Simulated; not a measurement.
Geometry relaxation, with input and output: TiSn$_{15}$O$_{16}$ (part 1 of 3)

System: TiSn$_{15}$O$_{16}$ (defect cell, 32 atoms in the cell).
Method: DFT PBE, scalar-relativistic, plane waves, PAW, spin-polarised.

The structure derives from a Materials Project entry. It belongs to a series of runs on one base structure; here: Ti on a Sn site (c), charge +0, atoms relaxed at the host's cell, started again with a moment of 2 μB.

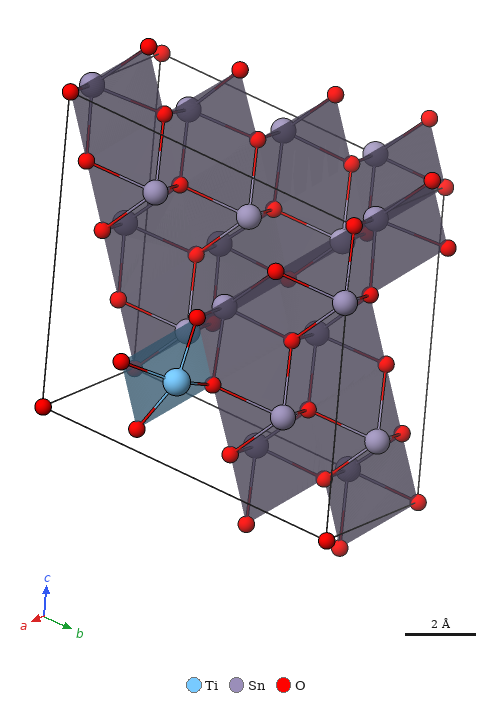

Fig. 1: The structure as given in the input (polyhedral view of the cell of the calculation, seen slightly off an axis; polyhedra are completed across the faces of the cell). An atom can appear more than once, as a periodic image.

**Input file**
```yaml
crystal:
  lattice:
    - [7.7365256449, 0.0, 5.0662400534]
    - [-7.7365256449, 0.0, 5.0662400534]
    - [0.0, -7.7365256449, -5.0662400534]
  atoms:
    - { symbol: Ti, position: [0.9263612763, 0.4263612763, 0.25], spin: 2.0 }
    - { symbol: Sn, position: [0.2420146784, 0.7420146784, 0.7478213932] }
    - { symbol: Sn, position: [0.2420146784, 0.2441932852, 0.25] }
    - { symbol: Sn, position: [0.7441932852, 0.7420146784, 0.25] }
    - { symbol: Sn, position: [0.9925606068, 0.9925606068, 0.75] }
    - { symbol: Sn, position: [0.4925606068, 0.4925606068, 0.75] }
    - { symbol: Sn, position: [0.4942243929, 0.9942243929, 0.25] }
    - { symbol: Sn, position: [0.7441932852, 0.2441932852, 0.7521786068] }
    - { symbol: Sn, position: [0.506071095, 0.7605798633, 0.4954912317] }
    - { symbol: Sn, position: [0.7597600771, 0.0026774991, 0.9929174221] }
    - { symbol: Sn, position: [0.7597600771, 0.516842655, 0.5070825779] }
    - { symbol: Sn, position: [0.2605798633, 0.006071095, 0.4954912317] }
    - { symbol: Sn, position: [0.5026774991, 0.2597600771, 0.9929174221] }
    - { symbol: Sn, position: [0.0150886316, 0.7605798633, 1.0045087683] }
    - { symbol: Sn, position: [0.016842655, 0.2597600771, 0.5070825779] }
    - { symbol: Sn, position: [0.2605798633, 0.5150886316, 1.0045087683] }
    - { symbol: O, position: [-0.0026132879, 0.2535689327, 0.25] }
    - { symbol: O, position: [0.2519458163, 0.502771616, 0.7489113544] }
    - { symbol: O, position: [0.2535796074, 1.0041113062, 0.25] }
    - { symbol: O, position: [0.7535689327, 0.4973867121, 0.25] }
    - { symbol: O, position: [0.002771616, 0.7519458163, 0.7489113544] }
    - { symbol: O, position: [0.5038602617, 0.2530344619, 0.7510886456] }
    - { symbol: O, position: [0.5041113062, 0.7535796074, 0.25] }
    - { symbol: O, position: [0.7530344619, 0.0038602617, 0.7510886456] }
    - { symbol: O, position: [0.2519458163, 0.2530344619, 0.4991742002] }
    - { symbol: O, position: [0.5038602617, 0.502771616, 1.0008257998] }
    - { symbol: O, position: [0.5041113062, 0.0041113062, 0.5005316988] }
    - { symbol: O, position: [-0.0026132879, 0.4973867121, 0.4938177794] }
    - { symbol: O, position: [0.2535796074, 0.7535796074, 0.9994683012] }
    - { symbol: O, position: [0.7535689327, 0.2535689327, 1.0061822206] }
    - { symbol: O, position: [0.7530344619, 0.7519458163, 0.4991742002] }
    - { symbol: O, position: [0.002771616, 0.0038602617, 1.0008257998] }
  host:
    lattice:
      - [3.8682628224, 0.0, 0.0]
      - [0.0, 3.8682628224, 0.0]
      - [0.0, 0.0, 5.0662400534]
    atoms:
      - { symbol: Sn, position: [0.0, 0.5, 0.2287756892] }
      - { symbol: Sn, position: [0.5, 0.0, 0.7712243108] }
      - { symbol: O, position: [0.5, 0.5, 0.0] }
      - { symbol: O, position: [0.0, 0.0, 0.0] }
basis:
  ecutwfc: 420
  xc_grid: 2
kpoints:
  mp_grid: { grid: [3, 3, 3], shift: [0.0, 0.0, 0.0] }
hamiltonian:
  xc: pbe
scf:
  occupations: { method: gaussian, width: 0.02 }
output:
  forces: true
  stress: false
  eigenvalues: true
  populations: true
  charged_corrections:
    defect_position: [0.98938784, 0.48938784, 0.25]
    epsilon: [[22.126, 0.0, 0.0], [0.0, 22.126, 0.0], [0.0, 0.0, 11.7743]]
  write_density: true
  write_potential: true
  elf: true
  volumetric_format: npy
magnetization:
  spin_polarized: true
relax:
  adjacent_minimum: "off"
  f_tol: 0.025
  max_steps: 45
```

Launch command:
```bash
dft run input.yaml --threads 4 --pin off --max-ram 10240MiB --backend cpu --events-out ev --progress --plain --runs-dir out
```

**Log**
```
Engine: dft, x86_64-unknown-linux-gnu
Pseudopotentials: kind: paw
Pseudopotential: Ti, paw, valence charge 12, recommended cutoff 420 eV (normal), Ti.paw
Pseudopotential: Sn, paw, valence charge 14, recommended cutoff 420 eV (normal), Sn.paw
Pseudopotential: O, paw, valence charge 6, recommended cutoff 420 eV (normal), O.paw
Functional definition: PBE
  parameter kappa = 0.804
  parameter beta = 0.06672455060314922
  exchange = pbe_x(kappa = kappa, mu = beta*pi^2/3)
  correlation = pbe_c(beta = beta)
Crystal: 32 atoms, lattice volume = 606.468 Å³
Basis set: ecut = 420 eV, 11877 PW (Γ), exchange–correlation on 128×128×128 points (8 copies of the dense FFT grid, shifted against one another)
Bands: 192, of which v1, the nominal top of the filled ones, is band 159 counted from 1 (158 counted from 0)
Symmetry: 8 space group operations
Space group: I4mm (ITA 107), of the structure as read, at distance tolerance 8.5e-5 Å
Magnetic group: BNS 107.227 (UNI 887), of the structure as read, at distance tolerance 8.5e-5 Å
k-points: 6 of 27 (time reversal used)
Non-local potential: Ti, projectors of the file, l = 0: 3, l = 1: 2, l = 2: 3, l = 3: 1
Non-local potential: Sn, projectors of the file, l = 0: 2, l = 1: 2, l = 2: 2, l = 3: 2
Non-local potential: O, projectors of the file, l = 0: 2, l = 1: 2, l = 2: 1
PAW form: soft (Blöchl's): semilocal exchange-correlation on the pseudo side does not see the compensation charge
PAW one-centre angular grid: Ti, 590 points (default); XC on 64 Gauss nodes
PAW one-centre angular grid: Sn, 590 points (default); XC on 64 Gauss nodes
PAW one-centre angular grid: O, 110 points (default); XC on 64 Gauss nodes
Initial density: superposition of atomic densities (chi_scale 0.1, normalization cell, long waves kept (reshape's long-wave potential 0.13 eV rms))
Starting moments: Σ|m| = 2 μB on 1 of 32 sites
Initial wavefunctions: pseudopotential atomic-orbital guess
Functional: x = pbe(κ = 0.804, μ = 0.2195149727645171), c = pbe(β = 0.06672455060314922)
SCF iter   1: F=—  HF=-101947.647662 eV  |F-HF|=—  |Δ(HF+E_count)|=         —  Δρ=2.63e-2 (↑2.41e-2 ↓2.63e-2)  dr2=2.09e1  dr2_m=1.58e-1  M=1.640 μB ∫|m|=1.971 μB  β_m=0.30  ethr=3.10e-3  ⟨swp⟩=6.0  Hψ=8474  notcnv=0  defer=3
Mixer restart at iter 1: flushing history
preconditioner: auto → Kerker (q_TF=auto, 2.450 Å⁻¹)  [metal: Δε(μ)=0.004 eV  Ē_g=17.651 eV  σ=0.020 eV  W_gap=0.12  n_scr=158 (ndim 8)  ℏωp=26.5 eV  f_vac=0.002  D(μ)=29.56/eV (n_scr^D=280)]
spin=Collinear: Kerker preconditioning applied to the charge; magnetization (m = ρ↑ − ρ↓) channel mixes plain (no charge-response kernel on spin).
SCF iter   2: F=—  HF=-101945.962909 eV  |F-HF|=—  |Δ(HF+E_count)|=    1.68e0  Δρ=1.87e-2 (↑1.68e-2 ↓1.87e-2)  dr2=1.13e1  dr2_m=1.42e-1  M=1.556 μB ∫|m|=1.890 μB  β_m=0.64  ethr=3.10e-3  ⟨swp⟩=2.0  Hψ=2754  notcnv=0  defer=307
SCF iter   3: F=—  HF=-101943.936619 eV  |F-HF|=—  |Δ(HF+E_count)|=    2.03e0  Δρ=7.53e-3 (↑7.53e-3 ↓6.47e-3)  dr2=1.71e0  dr2_m=5.62e-2  M=1.088 μB ∫|m|=1.444 μB  β_m=0.67  ethr=3.10e-3  ⟨swp⟩=3.0  Hψ=5270  notcnv=0  defer=309
SCF iter   4: F=—  HF=-101943.857130 eV  |F-HF|=—  |Δ(HF+E_count)|=   7.95e-2  Δρ=4.83e-3 (↑4.83e-3 ↓3.66e-3)  dr2=3.60e-1  dr2_m=4.48e-2  M=0.542 μB ∫|m|=1.096 μB  β_m=0.83  ethr=5.37e-4  ⟨swp⟩=2.9  Hψ=4345  notcnv=0  defer=302
SCF iter   5: F=—  HF=-101944.014884 eV  |F-HF|=—  |Δ(HF+E_count)|=   1.58e-1  Δρ=2.53e-3 (↑2.14e-3 ↓2.53e-3)  dr2=1.11e-1  dr2_m=1.61e-2  M=0.148 μB ∫|m|=0.791 μB  β_m=0.92  ethr=1.13e-4  ⟨swp⟩=3.3  Hψ=4432  notcnv=0  defer=299
preconditioner: auto → Resta (q_TF=auto, 2.450 Å⁻¹)  ε∞=3.3  [insulator: Δε(μ)=0.072 eV  Ē_g=17.335 eV  σ=0.020 eV  W_gap=0.75  n_scr=158 (ndim 8)  ℏωp=26.5 eV  f_vac=0.020  D(μ)=3.33/eV (n_scr^D=12)  ε∞_Penn≈3.3]
spin=Collinear: Resta preconditioning applied to the charge; magnetization (m = ρ↑ − ρ↓) channel mixes plain (no charge-response kernel on spin).
SCF iter   6: F=—  HF=-101944.083762 eV  |F-HF|=—  |Δ(HF+E_count)|=         —  Δρ=2.19e-3 (↑1.71e-3 ↓2.19e-3)  dr2=7.74e-2  dr2_m=5.13e-3  M=0.148 μB ∫|m|=0.437 μB  β_m=0.92  ethr=3.50e-5  ⟨swp⟩=2.8  Hψ=4409  notcnv=0  defer=306
Mixer restart at iter 6: flushing history
SCF iter   7: F=—  HF=-101944.117686 eV  |F-HF|=—  |Δ(HF+E_count)|=   3.39e-2  Δρ=3.08e-3 (↑3.08e-3 ↓2.92e-3)  dr2=2.08e-1  dr2_m=1.45e-3  M=0.148 μB ∫|m|=0.348 μB  β_m=0.53  ethr=2.43e-5  ⟨swp⟩=2.9  Hψ=4525  notcnv=0  defer=318  recentre
SCF iter   8: F=—  HF=-101944.078859 eV  |F-HF|=—  |Δ(HF+E_count)|=   3.88e-2  Δρ=8.71e-4 (↑7.80e-4 ↓8.71e-4)  dr2=9.27e-3  dr2_m=1.99e-3  M=0.148 μB ∫|m|=0.367 μB  β_m=0.83  ethr=2.43e-5  ⟨swp⟩=2.2  Hψ=3402  notcnv=0  defer=318
SCF iter   9: F=—  HF=-101944.081205 eV  |F-HF|=—  |Δ(HF+E_count)|=   2.35e-3  Δρ=4.77e-4 (↑4.08e-4 ↓4.77e-4)  dr2=4.04e-3  dr2_m=1.14e-4  M=0.148 μB ∫|m|=0.286 μB  β_m=0.66  ethr=2.92e-6  ⟨swp⟩=2.2  Hψ=4321  notcnv=0  defer=318
SCF iter  10: F=—  HF=-101944.080604 eV  |F-HF|=—  |Δ(HF+E_count)|=   6.01e-4  Δρ=1.09e-4 (↑1.05e-4 ↓1.09e-4)  dr2=1.64e-4  dr2_m=2.86e-5  M=0.148 μB ∫|m|=0.271 μB  β_m=0.70  ethr=1.27e-6  ⟨swp⟩=2.0  Hψ=4280  notcnv=0  defer=318
SCF iter  11: F=—  HF=-101944.080597 eV  |F-HF|=—  |Δ(HF+E_count)|=   7.77e-6  Δρ=3.86e-5 (↑3.86e-5 ↓1.95e-5)  dr2=1.01e-5  dr2_m=3.45e-6  M=0.148 μB ∫|m|=0.266 μB  β_m=0.69  ethr=5.16e-8  ⟨swp⟩=2.0  Hψ=4243  notcnv=0  defer=318
SCF iter  12: F=—  HF=-101944.080598 eV  |F-HF|=—  |Δ(HF+E_count)|=   1.58e-6  Δρ=1.51e-5 (↑8.17e-6 ↓1.51e-5)  dr2=3.88e-6  dr2_m=2.55e-7  M=0.148 μB ∫|m|=0.265 μB  β_m=0.74  ethr=3.18e-9  ⟨swp⟩=2.6  Hψ=4221  notcnv=0  defer=318
SCF iter  13: F=—  HF=-101944.080600 eV  |F-HF|=—  |Δ(HF+E_count)|=   1.79e-6  Δρ=5.96e-6 (↑3.95e-6 ↓5.96e-6)  dr2=4.04e-7  dr2_m=7.61e-8  M=0.148 μB ∫|m|=0.264 μB  β_m=0.76  ethr=1.22e-9  ⟨swp⟩=2.3  Hψ=4218  notcnv=0  defer=318
SCF iter  14: F=-101944.080600 eV  HF=-101944.080600 eV  |F-HF|=6.05e-7  |Δ(HF+E_count)|=   3.80e-7  Δρ=4.69e-6 (↑4.69e-6 ↓3.24e-6)  dr2=7.12e-7  dr2_m=1.11e-8  M=0.148 μB ∫|m|=0.264 μB  ethr=1.27e-10  ⟨swp⟩=14.8  Hψ=18508  notcnv=0
SCF 1 converged in 14 iterations: F = -101944.080600 eV  dr2 = 7.12e-7
  greatest PAW one-centre occupation: 0.999 electrons in one spin orbital (limit 2), on the Ti atom at site 0 (counted from 0), in its partial waves of l = 0
relax step   1: F+E_penalty+E_count = -101944.08059975 eV  Δ(F+E_penalty+E_count) = +0.000e0 eV  max|allowed force component| = 4.731e-3 eV/Å  Δτ_max = 0.0000 Å  (14 SCF iters, dr2 threshold 1.56e-5 eV, accepted)
Initial density: handed on by an earlier stage of this run
Starting moments: Σ|m| = 2 μB on 1 of 32 sites; this step starts from the density that it was given
Initial wavefunctions: those handed on with the density
iter 1 solved again at ethr=6.43e-11 eV; its pass at ethr=3.10e-3 eV (dr2=2.05e-7 eV) is discarded
SCF iter   1: F=—  HF=-101944.080600 eV  |F-HF|=—  |Δ(HF+E_count)|=         —  Δρ=3.32e-6 (↑3.32e-6 ↓2.82e-6)  dr2=2.04e-7  dr2_m=1.33e-8  M=0.148 μB ∫|m|=0.264 μB  β_m=0.65  ethr=6.43e-11  ⟨swp⟩=1.0  Hψ=5400  notcnv=0
preconditioner: auto → Resta (q_TF=auto, 2.450 Å⁻¹)  ε∞=3.3  [insulator: Δε(μ)=0.070 eV  Ē_g=17.350 eV  σ=0.020 eV  W_gap=0.75  n_scr=158 (ndim 8)  ℏωp=26.5 eV  f_vac=0.029  D(μ)=3.35/eV (n_scr^D=12)  ε∞_Penn≈3.3]
spin=Collinear: Resta preconditioning applied to the charge; magnetization (m = ρ↑ − ρ↓) channel mixes plain (no charge-response kernel on spin).
SCF iter   2: F=—  HF=-101944.080600 eV  |F-HF|=—  |Δ(HF+E_count)|=   5.55e-8  Δρ=2.71e-6 (↑2.63e-6 ↓2.71e-6)  dr2=1.43e-7  dr2_m=6.14e-9  M=0.148 μB ∫|m|=0.264 μB  β_m=0.36  ethr=6.42e-11  ⟨swp⟩=2.0  Hψ=3266  notcnv=0
SCF iter   3: F=—  HF=-101944.080600 eV  |F-HF|=—  |Δ(HF+E_count)|=   2.33e-8  Δρ=1.28e-6 (↑1.28e-6 ↓1.00e-6)  dr2=1.07e-8  dr2_m=6.08e-9  M=0.148 μB ∫|m|=0.264 μB  β_m=0.68  ethr=4.49e-11  ⟨swp⟩=2.0  Hψ=3064  notcnv=0
SCF iter   4: F=-101944.080600 eV  HF=-101944.080600 eV  |F-HF|=8.56e-9  |Δ(HF+E_count)|=   4.33e-8  Δρ=6.59e-7 (↑4.22e-7 ↓6.59e-7)  dr2=9.34e-9  dr2_m=1.12e-10  M=0.148 μB ∫|m|=0.264 μB  ethr=3.37e-12  ⟨swp⟩=6.1  Hψ=13379  notcnv=0
SCF 2 converged in 4 iterations: F = -101944.080600 eV  dr2 = 9.34e-9
relax step   2: F+E_penalty+E_count = -101944.08060036 eV  Δ(F+E_penalty+E_count) = -6.108e-7 eV  max|allowed force component| = 4.796e-3 eV/Å  Δτ_max = 0.0000 Å  (4 SCF iters, accepted)
```

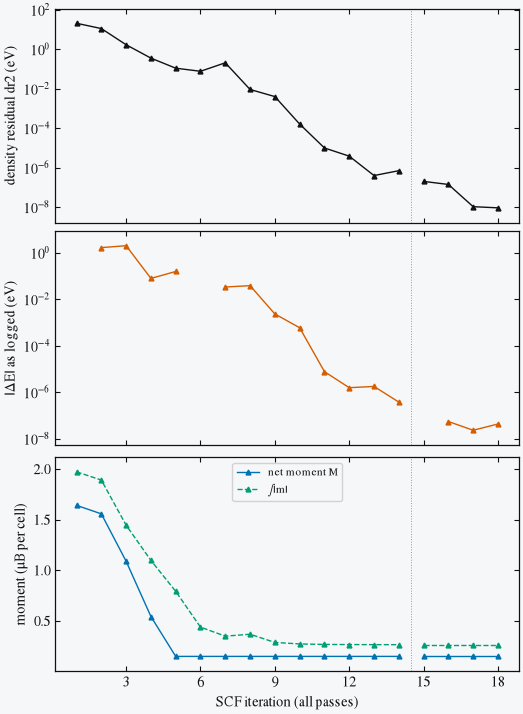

Fig. 2: Convergence of the self-consistent field: density residual dr2, size of the energy change and magnetic moment against the SCF iteration. The dotted lines part the SCF passes of the relaxation: geometry steps, rejected trials and re-solves on a re-selected basis. The passes take 14 and 4 iterations. The net moment goes from 1.6 to 0.1 μB per cell.

```
SCF converged after 4 iterations
Magnetization: 0.1481 μB (159.0741 up, 158.9259 down)
Absolute magnetization: 0.2634 μB (∫|ρ↑−ρ↓|, with the PAW one-centre terms)
Spin contamination: 0.0118 ħ² per cell (⟨S²⟩ above its minimum at these occupations)
Per-site moments (μB) at R_I (Å): [(0.1026535015782507, 0.8066411201738387), (-0.0003535520296657105, 0.9296165746747137), (-0.0003535520296655813, 0.9296165746747137), (-0.0003535520296658258, 0.9296165746747136), (-0.00018424879147580645, 0.9329605473169746), (-0.00018424879147565718, 0.9329605473169749), (0.00022643283488931156, 0.9337025813347174), (-0.0003535520296655579, 0.9296165746747137), (0.0002311244810060642, 0.9264871298469679), (-0.00031724093875691556, 0.9165549513642346), (-0.00031724093875682726, 0.9165549513642351), (0.00023112448100589284, 0.9264871298469683), (-0.00031724093875653566, 0.9165549513642348), (0.00023112448100608547, 0.9264871298469678), (-0.0003172409387565716, 0.9165549513642354), (0.00023112448100596708, 0.9264871298469679), (-0.0023506031981222982, 0.8066411201738387), (7.841058310000249e-5, 0.9165549513642354), (0.00022779109121165864, 0.9264871298469678), (-0.0023506031981224734, 0.806641120173839), (7.84105831000594e-5, 0.9165549513642351), (7.841058310019011e-5, 0.9165549513642348), (0.00022779109121165441, 0.9264871298469679), (7.841058309996262e-5, 0.9165549513642346), (7.841058310008519e-5, 0.9165549513642356), (7.841058309997666e-5, 0.9165549513642351), (0.00022779109121169575, 0.9264871298469681), (-0.002350603198122469, 0.8066411201738389), (0.00022779109121159354, 0.9264871298469678), (-0.002350603198122351, 0.8066411201738389), (7.841058309992153e-5, 0.9165549513642361), (7.841058310003607e-5, 0.9165549513642351)]
Free energy (F): -101944.080600 eV
Harris-Foulkes:  -101944.080600 eV  (|F-HF|=8.56e-9)
Internal energy: -101944.079930 eV  (E = F + TS)
```

Time and hardware: the PBE relaxation behind this (32 atoms in its input) took 72 s of wall time on 4 threads of Intel Xeon 6975P-C (Granite Rapids), with a peak memory of 3 GiB. The machine was shared, so the time is rough. The program was a development build.
